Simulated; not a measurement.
**YbCrO4: density, localisation and related maps**

The calculation's input:

```
crystal:
  lattice:
    - [0.0, 0.0, 6.3477026043]
    - [7.1278093038, 0.0, 0.0]
    - [0.0, 7.1278093038, 0.0]
  atoms:
    - { symbol: Yb, position: [0.0, 0.0, 0.0], spin: -1.09 }
    - { symbol: Yb, position: [0.5, 0.5, 0.5], spin: -1.09 }
    - { symbol: Yb, position: [0.25, 0.0, 0.5], spin: -1.09 }
    - { symbol: Yb, position: [0.75, 0.5, 0.0], spin: -1.09 }
    - { symbol: Cr, position: [0.5, 0.0, 0.0], spin: 1.53 }
    - { symbol: Cr, position: [0.0, 0.5, 0.5], spin: 1.53 }
    - { symbol: Cr, position: [0.25, 0.5, 0.0], spin: 1.53 }
    - { symbol: Cr, position: [0.75, 0.0, 0.5], spin: 1.53 }
    - { symbol: O, position: [0.3237843836, 0.0, 0.1839463363], spin: -0.2 }
    - { symbol: O, position: [0.8237843836, 0.5, 0.6839463363], spin: -0.2 }
    - { symbol: O, position: [0.0737843836, 0.3160536637, 1.0], spin: -0.2 }
    - { symbol: O, position: [0.5737843836, 0.8160536637, 0.5], spin: -0.2 }
    - { symbol: O, position: [0.8237843836, 0.5, 0.3160536637], spin: -0.2 }
    - { symbol: O, position: [0.3237843836, 0.0, 0.8160536637], spin: -0.2 }
    - { symbol: O, position: [0.0737843836, 0.6839463363, 0.0], spin: -0.2 }
    - { symbol: O, position: [0.5737843836, 0.1839463363, 0.5], spin: -0.2 }
    - { symbol: O, position: [0.4262156164, 0.5, 0.8160536637], spin: -0.2 }
    - { symbol: O, position: [0.9262156164, 0.0, 0.3160536637], spin: -0.2 }
    - { symbol: O, position: [0.1762156164, 0.3160536637, 0.5], spin: -0.2 }
    - { symbol: O, position: [0.6762156164, 0.8160536637, 0.0], spin: -0.2 }
    - { symbol: O, position: [0.4262156164, 0.5, 0.1839463363], spin: -0.2 }
    - { symbol: O, position: [0.9262156164, 1.0, 0.6839463363], spin: -0.2 }
    - { symbol: O, position: [0.6762156164, 0.1839463363, 0.0], spin: -0.2 }
    - { symbol: O, position: [0.1762156164, 0.6839463363, 0.5], spin: -0.2 }
basis:
  ecutwfc: 420
  xc_grid: 2
kpoints:
  mp_grid: { grid: [2, 2, 2], shift: [0.0, 0.0, 0.0] }
hamiltonian:
  xc: pbe
  hubbard:
    sites:
      - { species: Yb, l: f, u_eff: 6.0 }
      - { species: Cr, l: d, u_eff: 5.0 }
      - { species: O, l: p, u_eff: 7.0 }
scf:
  occupations: { method: gaussian, width: 0.02 }
  lower_state_search: "off"
output:
  forces: true
  stress: true
  eigenvalues: true
  populations: true
  hubbard: { sites: [{ species: Yb, l: f }] }
  write_density: true
  write_potential: true
  elf: true
  volumetric_format: npy
magnetization:
  spin_polarized: true
checkpoint:
  read: start.run
  write: ck
  compress: false
  write_wavefunctions: false
  write_every: 100000
```

Launched as:

```sh
dft run input.yaml --threads 8 --pin off --max-ram 14336MiB --backend cpu --events-out ev --progress --plain --runs-dir out
```

Below, planes, directions and counts refer to the conventional cell (a = 7.13 Å, b = 7.13 Å, c = 6.35 Å, α = 90.00°, β = 90.00°, γ = 90.00°).

Space group I4₁/amd; Hubbard U of 6 eV on Yb f, 5 eV on Cr d and 7 eV on O p only; spin-polarised.

All numbers below come from DFT PBE+U, scalar-relativistic, plane waves, PAW.

The density is the valence pseudo-density of a PAW calculation; it isn't the true density close to the nuclei.

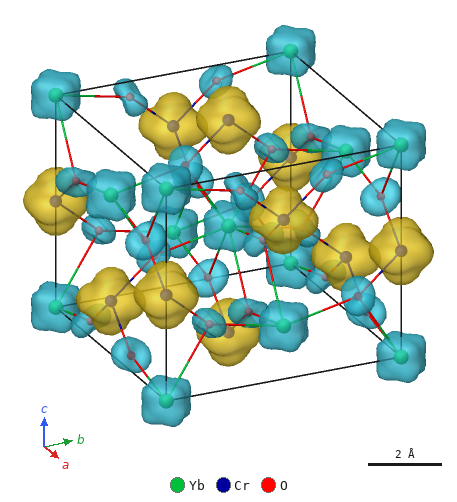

Figure 1. Isosurfaces of the spin density at +0.15 (yellow) and −0.15 e/Å³ (cyan), seen at an oblique angle. Sticks mark near contacts.

Describe the spin distribution.

Answer. The spin density sits on Yb: −1.0 μB (×4); Cr: +1.4 μB (×4) in one cell of 24 atoms, with smaller moments on other sites: O (up to −0.18 μB): ferrimagnetic (opposed moments on unlike sites) in this solution. The cell of the calculation (24 atoms) carries 0.0 μB of net spin moment.

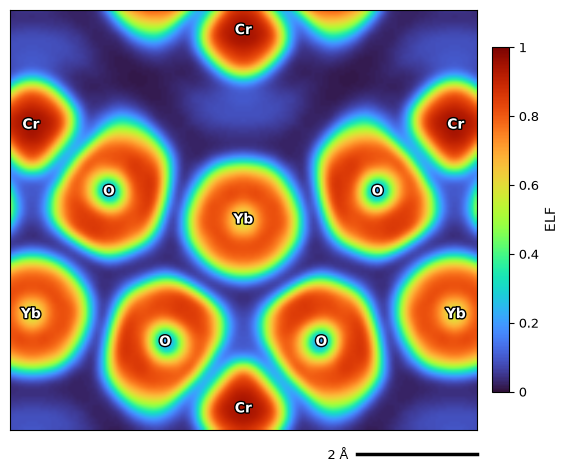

Figure 2. ELF on the (010) plane of the conventional cell.

Interpret the plot.

Answer. Atoms in the plane: Yb, Cr and O.
Cr–O (1.72 Å): the ELF peaks at about 0.80 in the valence shell of O, 0.6 Å from its nucleus, and is about 0.30 at the midpoint.
Yb–O (2.30 Å): the ELF peaks at about 0.85 in the valence shell of O, 0.7 Å from its nucleus, and drops to about 0.10 between the two atoms; no localised pair shows between them.
Yb–O (2.44 Å): the ELF peaks at about 0.85 in the valence shell of O, 0.6 Å from its nucleus, and drops to about 0.10 between the two atoms: no localised pair shows between them.
The features right at Yb and Cr lie inside the PAW spheres, where the map follows smoothed inner orbitals and isn't to be read closely.

Metal or insulator at this level of theory?

Answer. It is gapped, with a Kohn–Sham gap of 0.47 eV on the k-point mesh, an upper bound to the gap of this method.

The PBE+U single point behind this (24 atoms in its input) needed 17 s (wall time) on 8 threads of Arm Neoverse V1, with a peak memory of 2.1 GiB. The host was shared with other jobs. The program was a development build.
